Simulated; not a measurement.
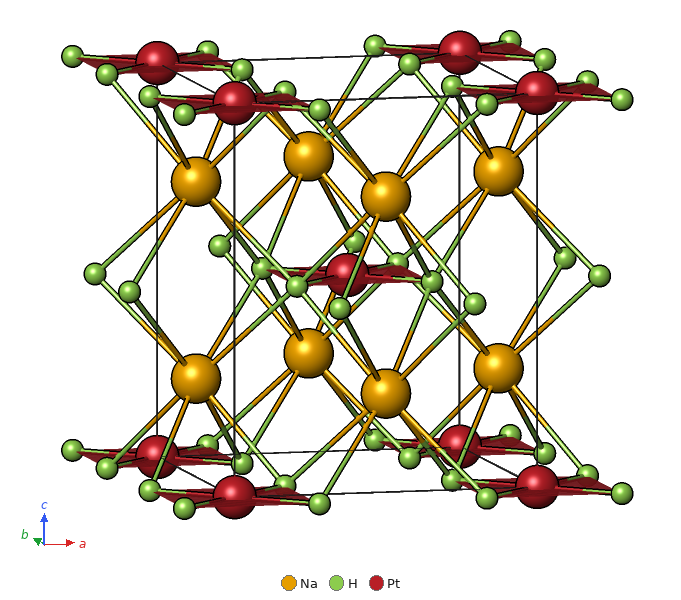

The image is a polyhedral drawing of a crystal, viewed slightly off an axis. The edges of the conventional unit cell are marked. Some neighbours outside the box are added.

Na₂H₄Pt, space group I4/mmm (No. 139), a = 5.208 Å, b = 5.208 Å, c = 6.629 Å, α = 90.00°, β = 90.00°, γ = 90.00°. It derives from a structure as deposited in the Crystallography Open Database. Earlier steps of the study may have refined or changed the cell and positions. It was the input of a calculation with the program.

This one geometry was computed with an electronic-structure code (DFT, plane waves, PAW) at five levels of theory: PBE0, PBE, HSE06, r2SCAN and PBE with spin-orbit coupling. It was relaxed beforehand with r2SCAN.

Q: Which level gives the highest pressure at this volume, and what does that say about its equilibrium volume?

A: Highest: PBE (1.6 GPa) and PBE with spin-orbit coupling (1.5 GPa), which points to the largest equilibrium volume. Lowest, with the smallest volume: r2SCAN (0.0 GPa). Levels within 0.5 GPa of each other can't be told apart.

Q: How does the band gap change with the level of theory?

A: PBE with spin-orbit coupling: a gap of 1.89 eV, indirect; PBE: a gap of 2.16 eV, indirect; r2SCAN: a gap of 2.55 eV, indirect; HSE06: a gap of 3.21 eV, indirect; PBE0: a gap of 3.92 eV, indirect.

Q: Collect the results in a table.

A:
| level | cutoff (eV) | k-mesh of the run's cell | gap (eV) | pressure (GPa) |
| --- | --- | --- | --- | --- |
| PBE0 | 420 | 4×4×4 | 3.92 | 0.6 |
| PBE | 420 | 8×8×8 | 2.16 | 1.6 |
| HSE06 | 420 | 4×4×4 | 3.21 | 0.5 |
| r2SCAN | 500 | 8×8×8 | 2.55 | 0.0 |
| PBE with spin-orbit coupling | 420 | 8×8×8 | 1.89 | 1.5 |

Gaps are taken on the k-mesh, the band path or extra points of each run.

Time and hardware: 5 timed runs behind this (inputs of 7 atoms) took 3.5 to 38 s of wall time each (median 19 s), on 2 threads of AMD EPYC 7R13 (Zen 3), plus one NVIDIA H100 GPU for 3 of the runs. Of these: PBE band structure, 3.5 s on 2 threads; r2SCAN single point, 6.7 s on 2 threads; HSE06 single point, 24 s on one NVIDIA H100 GPU, with 2 threads; PBE0 single point, 38 s on one NVIDIA H100 GPU, with 2 threads. This isn't a like-for-like benchmark. The hosts were shared, and the program was a development build.
